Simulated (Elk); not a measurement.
**TiC: 6 runs along one coordinate**

System: TiC (Fm-3m, 2 atoms in the cell).
Method: Kohn-Sham DFT of a periodic cell, PBEsol, APW+lo converged, no spin polarisation (Elk 11.2.3 (patched build)).

The 6 runs differ only in the geometry, by an even scaling of the cell at fixed fractional positions. The structure derives from a Materials Project entry.

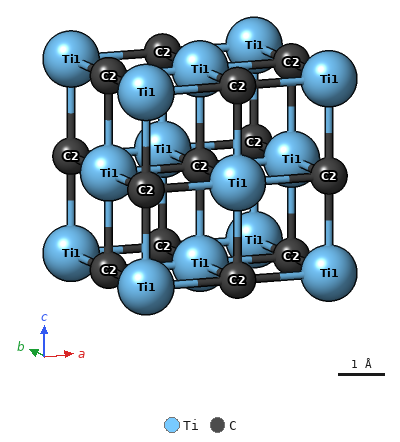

Figure 1. The structure of run 4 (ball-and-stick view of the cell 4 times as large as that of the calculation, set on its symmetry axes, seen slightly off an axis; atoms are numbered from 1 in the order of the input). An atom can appear more than once, as a periodic image.

## Input (elk.in) of run 4
```
tasks
  0

xctype
  22

rgkmax
  10.0

gmaxvr
  20.0

lmaxapw
  10

lmaxo
  8

nrmtscf
  1.5

nxlo
  2

lorbcnd
  .true.

nempty
  8

epspot
  1e-06

epsengy
  1e-05

maxscl
  120

stype
  3

swidth
  0.001837466

tforce
  .true.

sppath
  './'

avec
  0.00000000000 4.11971968120 4.11971968120
  4.11971968120 0.00000000000 4.11971968120
  4.11971968120 4.11971968120 0.00000000000

atoms
  2
  'Ti.in'
  1
  0.0000000000 0.0000000000 0.0000000000   0.000 0.000 0.000
  'C.in'
  1
  0.5000000000 0.5000000000 0.5000000000   0.000 0.000 0.000

ngridk
  11 11 11
```

## Species file Ti.in of run 4
```
 'Ti'                                       : spsymb
 'titanium'                                 : spname
  -22.0000                                  : spzn
   87256.20317                              : spmass
  0.426401E-06    2.1800    49.1981    500    : rminsp, rmt, rmaxsp, nrmt
   9                                        : nstsp
   1   0   1   2.00000  T                   : nsp, lsp, ksp, occsp, spcore
   2   0   1   2.00000  T
   2   1   1   2.00000  T
   2   1   2   4.00000  T
   3   0   1   2.00000  F
   3   1   1   2.00000  F
   3   1   2   4.00000  F
   3   2   2   2.00000  F
   4   0   1   2.00000  F
   1                                        : apword
    0.1500   0  F                           : apwe0, apwdm, apwve
   0                                        : nlx
   5                                        : nlorb
   0   2                                    : lorbl, lorbord
    0.1500   0  F                           : lorbe0, lorbdm, lorbve
    0.1500   1  F
   1   2                                    : lorbl, lorbord
    0.1500   0  F                           : lorbe0, lorbdm, lorbve
    0.1500   1  F
   2   2                                    : lorbl, lorbord
    0.1500   0  F                           : lorbe0, lorbdm, lorbve
    0.1500   1  F
   0   2                                    : lorbl, lorbord
    0.1500   0  F                           : lorbe0, lorbdm, lorbve
   -2.2872   0  T
   1   2                                    : lorbl, lorbord
    0.1500   0  F                           : lorbe0, lorbdm, lorbve
   -1.4164   0  T
```

## Species file C.in of run 4
```
 'C'                                        : spsymb
 'carbon'                                   : spname
  -6.00000                                  : spzn
   21894.16674                              : spmass
  0.816497E-06    1.6400    39.9481    300    : rminsp, rmt, rmaxsp, nrmt
   4                                        : nstsp
   1   0   1   2.00000  T                   : nsp, lsp, ksp, occsp, spcore
   2   0   1   2.00000  F
   2   1   1   1.00000  F
   2   1   2   1.00000  F
   1                                        : apword
    0.1500   0  F                           : apwe0, apwdm, apwve
   0                                        : nlx
   3                                        : nlorb
   0   2                                    : lorbl, lorbord
    0.1500   0  F                           : lorbe0, lorbdm, lorbve
    0.1500   1  F
   1   2                                    : lorbl, lorbord
    0.1500   0  F                           : lorbe0, lorbdm, lorbve
    0.1500   1  F
   0   2                                    : lorbl, lorbord
    0.1500   0  F                           : lorbe0, lorbdm, lorbve
   -0.5012   0  T
```

Command:
```bash
OMP_NUM_THREADS=2 elk
```

Run 2 has the same physical settings and fractional positions; its lattice vectors (Å) are:
```
   0.000000    2.136449    2.136449
   2.136449    0.000000    2.136449
   2.136449    2.136449    0.000000
```

## Results, with one run withheld

| run | volume per atom (Å³) | free energy per atom, from the lowest run given (meV) |
| --- | --- | --- |
| 1 | 9.548 | 10.35 |
| 2 | 9.752 | ? |
| 3 | 9.955 | 0.00 |
| 4 | 10.361 | 16.81 |
| 5 | 10.564 | 33.78 |
| 6 | 10.767 | 55.71 |

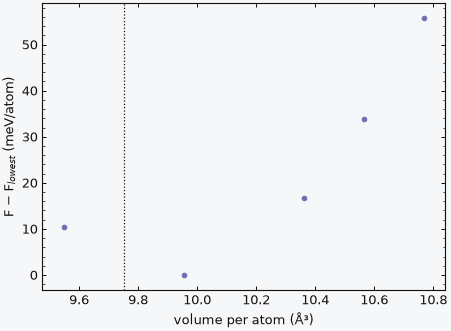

Figure 2. Free energy per atom of the runs given; the dotted line marks run 2.

Estimate the energy of run 2 from the others.

A cubic polynomial in V^(−2/3) (the Birch–Murnaghan form), fitted to the 5 runs given, misses them by under 0.01 meV per atom. With x = V^(−2/3) − 0.21230 Å⁻², it reads F = 8.387 − 3710.5 x + 3.9514e+05 x² + 9573.3 x³ (meV per atom). At run 2 it gives 1.40 meV per atom, and the run itself gives 1.42. The fit has its minimum at 9.893 Å³ per atom, where V d²F/dV² gives 268 GPa: the bulk modulus at this level, since symmetry fixes the shape and the positions.

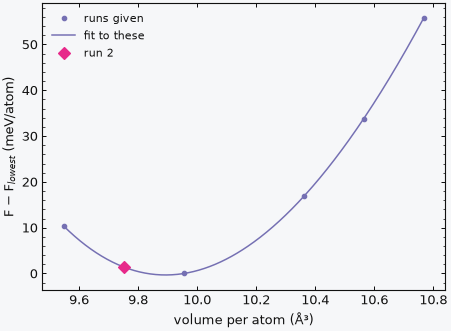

Figure 3. The fit and the withheld run.

## End of the output (run 2)
```
[...]

Charges :
 core                        :    12.00000000
 valence                     :    16.00000000
 interstitial                :    3.080958247
 muffin-tins (core leakage)
  species : 1 (Ti)
   atom 1                    :    20.07353896     ( -0.7324817126E-06)
  species : 2 (C)
   atom 1                    :    4.845502797     (  0.1484092562E-04)
 total in muffin-tins        :    24.91904175
 total calculated charge     :    27.99995640
 total charge                :    28.00000000
 error                       :   0.4359558273E-04

┌──────────────────────────────┐
│ Self-consistent loop stopped │
└──────────────────────────────┘

Wrote STATE.OUT

Warning : forces can be off the total's slope at a low rgkmax or by a GGA

Forces :
 species :    1 (Ti)
  atom :    1
   Hellmann-Feynman          :     0.00000000   -0.00000000   -0.00000000
   IBS                       :    -0.00000000    0.00000000    0.00000000
   total force               :     0.00000000    0.00000000    0.00000000
   total magnitude           :     0.00000000
 species :    2 (C)
  atom :    1
   Hellmann-Feynman          :     0.00000000    0.00000000   -0.00000000
   IBS                       :    -0.00000000   -0.00000000    0.00000000
   total force               :    -0.00000000   -0.00000000   -0.00000000
   total magnitude           :     0.00000000
```

Warnings of the run: forces can be off the total's slope: 2 to 8 per cent in diamond at rgkmax 7 and under, 4e-4 Ha/bohr in iron by PBE: check them with a larger rgkmax.

Timing: 6 timed runs behind this (PBEsol equation of state; inputs of 2 atoms) took 55 to 65 s of wall time each (median 60 s), on 2 threads of Arm Neoverse V2. The hosts were shared with other jobs, which can slow a run.
